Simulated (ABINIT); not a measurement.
# Band-structure run of InSe (part 1 of 2)

InSe (4 atoms in the cell), computed with Kohn-Sham DFT of a periodic cell, SCAN, JTH PAW PBE v2.0 sp, no spin polarisation (ABINIT 10.8.3).

The structure derives from an entry of the Crystallography Open Database.

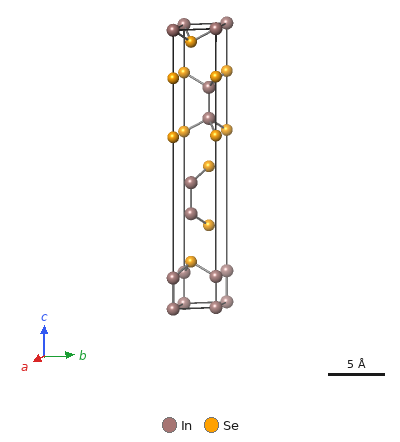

*The structure (ball-and-stick view of the cell 3 times as large as that of the calculation, set on its symmetry axes, seen slightly off an axis). An atom can appear more than once, as a periodic image.*

**Input file**
```
# Datasets: ground state, then fixed potential
ndtset 2

# Pseudopotentials
pp_dirpath "./"
pseudos "In.GGA_PBE-JTH_sp.xml, Se.GGA_PBE-JTH.xml"

# Structure
acell 8.7502533297 8.7502533297 8.7502533297 Angstrom
rprim
     0.2285648112     0.1319619553     0.9645435031
    -0.2285648112     0.1319619553     0.9645435031
     0.0000000000    -0.2639239105     0.9645435031
ntypat 2
znucl 49 34
natom 4
typat 1 1 2 2
xred
     0.8886000000     0.8886000000     0.8886000000
     0.0000000000     0.0000000000     0.0000000000
     0.1719000000     0.1719000000     0.1719000000
     0.3835000000     0.3835000000     0.3835000000

# Plane-wave basis
ecut 26.0
pawecutdg 48.0
pawovlp 30

# Exchange and correlation
ixc -263267
usekden 1
pawxcdev 0

# Bands and occupations
occopt 3
tsmear 0.05 eV

# SCF cycle
nstep 100

# Output
iomode 3
prtwf 0
prteig 0
prtebands 0
prtden1 1
prtkden1 1

# Dataset 1
kptopt1 1
ngkpt1 8 8 8
nshiftk1 1
shiftk1 0.0 0.0 0.0
nband1 13
tolvrs1 1.0e-7

# Dataset 2: bands along G-L-B1
iscf2 -2
getden2 1
getkden2 1
nband2 19
nbdbuf2 4
tolwfr2 1.0e-11
kptopt2 -2
ndivsm2 5
prteig2 1
prtvol2 -3
kptbounds2
     0.0000000000     0.0000000000     0.0000000000
     0.5000000000     0.0000000000     0.0000000000
     0.5000000000     0.1791451724    -0.1791451724
```

Run on 1 thread of AMD EPYC (Zen 5), 16 GiB of memory available, shared host.

Launch command:
```bash
abinit run.abi > log 2>&1
```

**The program's output**
```
.Version 10.8.3 of ABINIT
 DATASET    1 : space group R3 m (#160); Bravais hR (rhombohedral)
================================================================================
 Values of the parameters that define the memory need for DATASET  1.
     intxc =       0    ionmov =       0      iscf =      17    lmnmax =      13
     lnmax =       5     mgfft =      80  mpssoang =       3    mqgrid =    3001
     natom =       4  nloc_mem =       2    nspden =       1   nspinor =       1
    nsppol =       1      nsym =       6    n1xccc =       1    ntypat =       2
    occopt =       3   xclevel =       2
       mpw =        5025          nfft =      512000          nkpt =          65
 PAW method is used; the additional fine FFT grid is defined by:
   mgfftf=       108    nfftf =   1259712
================================================================================
================================================================================

 DATASET    2 : space group R3 m (#160); Bravais hR (rhombohedral)
================================================================================
 Values of the parameters that define the memory need for DATASET  2.
     intxc =       0    ionmov =       0      iscf =      -2    lmnmax =      13
     lnmax =       5     mgfft =      80  mpssoang =       3    mqgrid =    3001
     natom =       4  nloc_mem =       2    nspden =       1   nspinor =       1
    nsppol =       1      nsym =       6    n1xccc =       1    ntypat =       2
    occopt =       3   xclevel =       2
       mpw =        5020          nfft =      512000          nkpt =          14
 PAW method is used; the additional fine FFT grid is defined by:
   mgfftf=       108    nfftf =   1259712
================================================================================
================================================================================

--------------------------------------------------------------------------------
------------- Echo of variables that govern the present computation ------------
--------------------------------------------------------------------------------
 -outvars: echo values of preprocessed input variables --------
            acell      1.6535582325E+01  1.6535582325E+01  1.6535582325E+01 Bohr
              amu      1.14820000E+02  7.89600000E+01
             ecut      2.60000000E+01 Hartree
           getden1          0
           getden2          1
          getkden1          0
          getkden2          1
             iscf1         17
             iscf2         -2
              ixc     -263267
           jdtset        1    2
           kptopt1          1
           kptopt2         -2
         kptrlatt        8    0    0      0    8    0      0    0    8
          kptrlen1     6.04712360E+01
          kptrlen2     3.00000000E+01
            natom           4
            nband1         13
            nband2         19
           nbdbuf1          0
           nbdbuf2          4
           ndtset           2
           ndivsm1          0
           ndivsm2          5
            ngfft          80      80      80
          ngfftdg         108     108     108
             nkpt1         65
             nkpt2         14
            nstep         100
             nsym           6
           ntypat           2
           occopt           3
        pawecutdg      4.80000000E+01 Hartree
          pawovlp      3.0000000000E+01
         pawxcdev           0
        prtebands           0
           prteig1          0
           prteig2          1
          prtkden           1
           prtvol1          0
           prtvol2         -3
            prtwf           0
            rprim      2.2856481120E-01  1.3196195530E-01  9.6454350310E-01
                      -2.2856481120E-01  1.3196195530E-01  9.6454350310E-01
                       0.0000000000E+00 -2.6392391050E-01  9.6454350310E-01
           shiftk1     0.00000000E+00  0.00000000E+00  0.00000000E+00
           shiftk2     5.00000000E-01  5.00000000E-01  5.00000000E-01
          spgroup         160
           tolvrs1     1.00000000E-07
           tolvrs2     0.00000000E+00
           tolwfr1     0.00000000E+00
           tolwfr2     1.00000000E-11
           tsmear      1.83746611E-03 Hartree
            typat      1  1  2  2
          usekden           1
           useylm           1
           xangst     -3.2663305907E-16  7.7754735294E-10  2.2499351999E+01
                       0.0000000000E+00  0.0000000000E+00  0.0000000000E+00
                      -2.1835632524E-17  1.5041685282E-10  4.3525079998E+00
                       8.5028900183E-18  3.3557216603E-10  9.7102199996E+00
            xcart     -6.1724702531E-16  1.4693515470E-09  4.2517613289E+01
                       0.0000000000E+00  0.0000000000E+00  0.0000000000E+00
                      -4.1263365256E-17  2.8424665655E-10  8.2250480805E+00
                       1.6068133413E-17  6.3413948928E-10  1.8349656422E+01
             xred      8.8860000000E-01  8.8860000000E-01  8.8860000000E-01
                       0.0000000000E+00  0.0000000000E+00  0.0000000000E+00
                       1.7190000000E-01  1.7190000000E-01  1.7190000000E-01
                       3.8350000000E-01  3.8350000000E-01  3.8350000000E-01
            znucl       49.00000   34.00000

================================================================================

 chkinp: Checking input parameters for consistency, jdtset=   1.

 chkinp: Checking input parameters for consistency, jdtset=   2.

================================================================================
== DATASET  1 ==================================================================

--- !DatasetInfo
iteration_state: {dtset: 1, }
dimensions: {natom: 4, nkpt: 65, mband: 13, nsppol: 1, nspinor: 1, nspden: 1, mpw: 5025, }
cutoff_energies: {ecut:  26.0, pawecutdg:  48.0, }
electrons: {nelect:   1.80000000E+01, charge:   0.00000000E+00, occopt:   3.00000000E+00, tsmear:   1.83746611E-03, }
meta: {optdriver: 0, ionmov: 0, optcell: 0, iscf: 17, paral_kgb: 0, }
...

 Real(R)+Recip(G) space primitive vectors, cartesian coordinates (Bohr,Bohr^-1):
 R(1)=  3.7794523  2.1820678 15.9492885  G(1)=  0.1322943  0.0763802  0.0208996
 R(2)= -3.7794523  2.1820678 15.9492885  G(2)= -0.1322943  0.0763802  0.0208996
 R(3)=  0.0000000 -4.3641355 15.9492885  G(3)=  0.0000000 -0.1527603  0.0208996
 Unit cell volume ucvol=  7.8920470E+02 bohr^3
 Angles (23,13,12)=  2.64251818E+01  2.64251818E+01  2.64251818E+01 degrees

 Coarse grid specifications (used for wave-functions):

 getcut: wavevector=  0.0000  0.0000  0.0000  ngfft=  80  80  80
         ecut(hartree)=     26.000   => boxcut(ratio)=   2.10789

 Fine grid specifications (used for densities):

 getcut: wavevector=  0.0000  0.0000  0.0000  ngfft= 108 108 108
         ecut(hartree)=     48.000   => boxcut(ratio)=   2.09452

--- Pseudopotential description ------------------------------------------------
- pspini: atom type   1  psp file is ./In.GGA_PBE-JTH_sp.xml
 Pseudopotential format is: paw10
 basis_size (lnmax)=  5 (lmn_size= 13), orbitals=   0   0   1   1   2
 Spheres core radius: rc_sph= 2.90115454
 Shapefunction is SIN type: shapef(r)=[sin(pi*r/rshp)/(pi*r/rshp)]**2
 Radius for shape functions =  2.20905649
 Compensation charge density is not taken into account in XC energy/potential

- pspini: atom type   2  psp file is ./Se.GGA_PBE-JTH.xml
 Pseudopotential format is: paw10
 basis_size (lnmax)=  4 (lmn_size=  8), orbitals=   0   0   1   1
 Spheres core radius: rc_sph= 2.21132333
 Shapefunction is BESSEL type: shapef(r,l)=aa(1,l)*jl(q(1,l)*r)+aa(2,l)*jl(q(2,l)*r)
 Radius for shape functions =  2.00656599
 Compensation charge density is not taken into account in XC energy/potential

   2.13770920E+03                                ecore*ucvol(ha*bohr**3)
--------------------------------------------------------------------------------

================================================================================

--- !BeginCycle
iteration_state: {dtset: 1, }
solver: {iscf: 17, nstep: 100, nline: 4, wfoptalg: 10, }
tolerances: {tolvrs: 1.00E-07, }
...

     iter   Etot(hartree)      deltaE(h)  residm     nres2
 ETOT  1   36.233703643537     3.623E+01 3.897E-02 1.971E+01
 ETOT  2   36.252309197494     1.861E-02 5.604E-03 3.428E+00
 ETOT  3   36.252230204485    -7.899E-05 2.400E-03 5.131E-01
 ETOT  4   36.252114658405    -1.155E-04 6.521E-04 2.811E-02
 ETOT  5   36.252094180054    -2.048E-05 4.579E-04 1.833E-03
 ETOT  6   36.252094959655     7.796E-07 1.315E-04 3.377E-04
 ETOT  7   36.252094791941    -1.677E-07 1.188E-04 4.908E-05
 ETOT  8   36.252094798103     6.162E-09 1.293E-04 1.258E-05
 ETOT  9   36.252094799105     1.002E-09 8.853E-05 1.168E-06
 ETOT 10   36.252094798987    -1.174E-10 7.096E-05 3.307E-07
 ETOT 11   36.252094799136     1.488E-10 4.099E-05 3.882E-08

 At SCF step   11       nres2   =  3.88E-08 < tolvrs=  1.00E-07 =>converged.

Result for kinetic energy density :

--------------------------------------------------------------------------------
 Total kinetic energy density [Ha/Bohr^3]
)     Maximum=    2.1893E-01  at reduced coord.    0.1667    0.1759    0.1759
)     Minimum=    5.0959E-04  at reduced coord.    0.7778    0.7778    0.7685
   Integrated=    8.2786E+00
--------------------------------------------------------------------------------

 Cartesian components of stress tensor (hartree/bohr^3)
  sigma(1 1)= -7.55468748E-05  sigma(3 2)= -1.15999132E-13
  sigma(2 2)= -7.55468745E-05  sigma(3 1)=  0.00000000E+00
  sigma(3 3)= -9.31846417E-07  sigma(2 1)=  0.00000000E+00

--- !ResultsGS
iteration_state: {dtset: 1, }
comment   : Summary of ground state results
lattice_vectors:
- [  3.7794523,   2.1820678,  15.9492885, ]
- [ -3.7794523,   2.1820678,  15.9492885, ]
- [  0.0000000,  -4.3641355,  15.9492885, ]
lattice_lengths: [  16.53558,   16.53558,   16.53558, ]
lattice_angles: [ 26.425,  26.425,  26.425, ] # degrees, (23, 13, 12)
lattice_volume:   7.8920470E+02
convergence: {deltae:  1.488E-10, res2:  3.882E-08, residm:  4.099E-05, diffor: null, }
etotal    :   3.62520948E+01
entropy   :   0.00000000E+00
fermie    :   3.70773836E-04
cartesian_stress_tensor: # hartree/bohr^3
- [ -7.55468748E-05,   0.00000000E+00,   0.00000000E+00, ]
- [  0.00000000E+00,  -7.55468745E-05,  -1.15999132E-13, ]
- [  0.00000000E+00,  -1.15999132E-13,  -9.31846417E-07, ]
pressure_GPa:   1.4909E+00
xred      :
- [  8.8860E-01,   8.8860E-01,   8.8860E-01, In]
- [  0.0000E+00,   0.0000E+00,   0.0000E+00, In]
- [  1.7190E-01,   1.7190E-01,   1.7190E-01, Se]
- [  3.8350E-01,   3.8350E-01,   3.8350E-01, Se]
cartesian_forces: # hartree/bohr
- [ -4.90780755E-18,  -1.86587758E-19,   1.06011253E-02, ]
- [  5.84952180E-18,   1.69936763E-18,  -1.03200436E-02, ]
- [  1.49899509E-18,  -9.78274273E-19,  -3.86445502E-03, ]
- [ -2.44070933E-18,  -5.34505598E-19,   3.58337336E-03, ]
force_length_stats: {min:   3.58337336E-03, max:   1.06011253E-02, mean:   7.09224932E-03, }
...

 Integrated electronic density in atomic spheres:
 ------------------------------------------------
 Atom  Sphere_radius  Integrated_density
    1        2.90115          2.19879620
    2        2.90115          2.19451433
    3        2.21132          3.96883401
    4        2.21132          3.96743066

================================================================================

 ----iterations are completed or convergence reached----

 Mean square residual over all n,k,spin=   13.926E-08; max=  40.995E-06
 reduced coordinates (array xred) for    4 atoms
       0.888600000000      0.888600000000      0.888600000000
       0.000000000000      0.000000000000      0.000000000000
       0.171900000000      0.171900000000      0.171900000000
       0.383500000000      0.383500000000      0.383500000000
 rms dE/dt=  1.2525E-01; max dE/dt=  1.6409E-01; dE/dt below (all hartree)
    1      -0.169583687700     -0.169583687700     -0.169583687700
    2       0.164094070865      0.164094070865      0.164094070865
    3       0.061132025926      0.061132025926      0.061132025926
    4      -0.057655537767     -0.057655537767     -0.057655537767

 cartesian coordinates (angstrom) at end:
    1     -0.00000000000000     0.00000000077755    22.49935199904371
    2      0.00000000000000     0.00000000000000     0.00000000000000
    3     -0.00000000000000     0.00000000015042     4.35250799981501
    4      0.00000000000000     0.00000000033557     9.71021999958729

 cartesian forces (hartree/bohr) at end:
    1     -0.00000000000000    -0.00000000000000     0.01060112527966
    2      0.00000000000000     0.00000000000000    -0.01032004361911
    3      0.00000000000000    -0.00000000000000    -0.00386445502489
    4     -0.00000000000000    -0.00000000000000     0.00358337336433
 frms,max,avg= 4.5337782E-03 1.0601125E-02   0.000E+00  0.000E+00  3.156E-05 h/b

 cartesian forces (eV/Angstrom) at end:
    1     -0.00000000000000    -0.00000000000000     0.54513177982545
    2      0.00000000000000     0.00000000000000    -0.53067797970032
    3      0.00000000000000    -0.00000000000000    -0.19871826718367
    4     -0.00000000000000    -0.00000000000000     0.18426446705853
 frms,max,avg= 2.3313625E-01 5.4513178E-01   0.000E+00  0.000E+00  1.623E-03 e/A
 length scales= 16.535582325446 16.535582325446 16.535582325446 bohr
              =  8.750253329700  8.750253329700  8.750253329700 angstroms
 Fermi (or HOMO) energy (hartree) =   0.00037   Average Vxc (hartree)=  -0.34655
 Eigenvalues (hartree) for nkpt=  65  k points:
 kpt#   1, nband= 13, wtk=  0.00195, kpt=  0.0000  0.0000  0.0000 (reduced coord)
  -0.53432   -0.52195   -0.25283   -0.14386   -0.07001   -0.06602   -0.06602   -0.06255
  -0.06255    0.05983    0.07816    0.15765    0.15765
      occupation numbers for kpt#   1
   2.00000    2.00000    2.00000    2.00000    2.00000    2.00000    2.00000    2.00000
   2.00000    0.00000    0.00000    0.00000    0.00000
 prteigrs : prtvol=0 or 1, do not print more k-points.

--- !EnergyTerms
iteration_state     : {dtset: 1, }
comment             : Components of total free energy in Hartree
kinetic             :  8.27856850282447E+00
hartree             :  3.62433175515477E+00
xc                  : -1.95150072087953E+01
Ewald energy        : -2.01047608105579E+01
psp_core            :  2.70868786977915E+00
local_psp           : -1.02735818185431E+01
PAW spherical_terms :  7.15338663501601E+01
internal            :  3.62521046400222E+01
'-kT*entropy'       : -7.71222362934928E-08
total_energy        :  3.62521045629000E+01
total_energy_eV     :  9.86470019490761E+02
...

--- !EnergyTermsDC
iteration_state     : {dtset: 1, }
comment             : '"Double-counting" decomposition of free energy'
band_energy         : -3.94696586100024E+00
Ewald energy        : -2.01047608105579E+01
psp_core            :  2.70868786977915E+00
xc_dc               : -1.27096551771592E+01
PAW spherical_terms :  7.03047888551967E+01
internal            :  3.62520948762585E+01
'-kT*entropy'       : -7.71222362934928E-08
total_energy_dc     :  3.62520947991363E+01
total_energy_dc_eV  :  9.86469753805216E+02
...

--- !EnergyTermsWithPAWCore
iteration_state     : {dtset: 1, }
comment             : 'Components of total free energy, including PAW core contributions'
Total energy        : -1.66266829397539E+04
Total energy DC     : -1.66266829495177E+04
Total energy (eV)   : -4.52435091463107E+05
Total energy DC (eV): -4.52435091728793E+05
...
```
